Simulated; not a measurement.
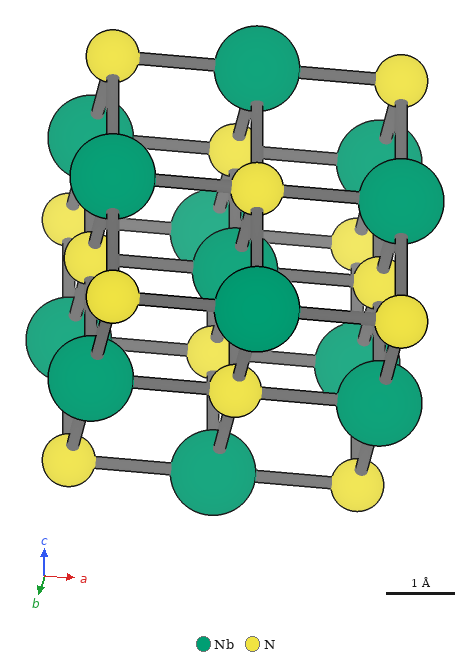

Normal modes of a crystal of NbN relaxed at 20 GPa, space group Fm-3m (No. 225), at the zone centre. Style: ball-and-stick. Shown: the conventional cell (4 times the calculation's cell), from a free direction. Lengths and directions refer to the drawn axes.

Computed with DFT PBE, scalar-relativistic, plane waves, PAW.

Input file:
```yaml
crystal:
  lattice:
    - [0.0, 2.1694462625, 2.1694462625]
    - [2.1694462625, 0.0, 2.1694462625]
    - [2.1694462625, 2.1694462625, 0.0]
  atoms:
    - { symbol: Nb, position: [0.5, 0.5, 0.5] }
    - { symbol: "N", position: [0.0, 0.0, 0.0] }
basis:
  ecutwfc: 420
kpoints:
  mp_grid: { grid: [16, 16, 16] }
hamiltonian:
  xc: pbe
scf:
  occupations: { method: fermi_dirac, width: 0.15 }
output:
  eigenvalues: true
phonons:
  method: dfpt
  eigenvectors: true
```

Run as
```bash
dft run input.yaml --threads 1 --pin off --max-ram 3072MiB --backend cpu --events-out ev --progress --plain --runs-dir out
```

The frequencies depend somewhat on the k-mesh and the smearing.

Give the spectrum at this point.

The calculation's cell holds 2 atoms, so there are 3 optical modes, in 1 level. The optical modes span T₁u. No level is unstable.

```tsv
level	symmetry	frequency (cm⁻¹)	activity
1	T₁u	448	infrared-active
```

In this calculation the crystal has no gap, so free carriers would screen its infrared response.

The displacement patterns (one member of each degenerate set):

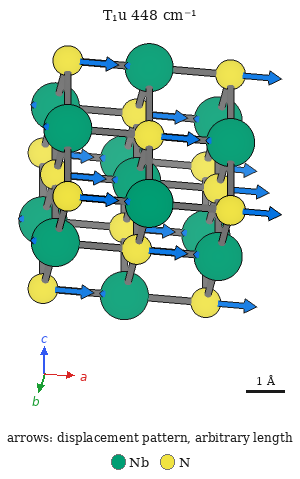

Time and hardware: the PBE phonon run behind this took 32 s (wall time) on one thread of Intel Xeon Platinum 8259CL (Skylake/Cascade Lake), with a peak memory of 0.65 GiB. The host was shared, so the time is rough. The program was a development build.
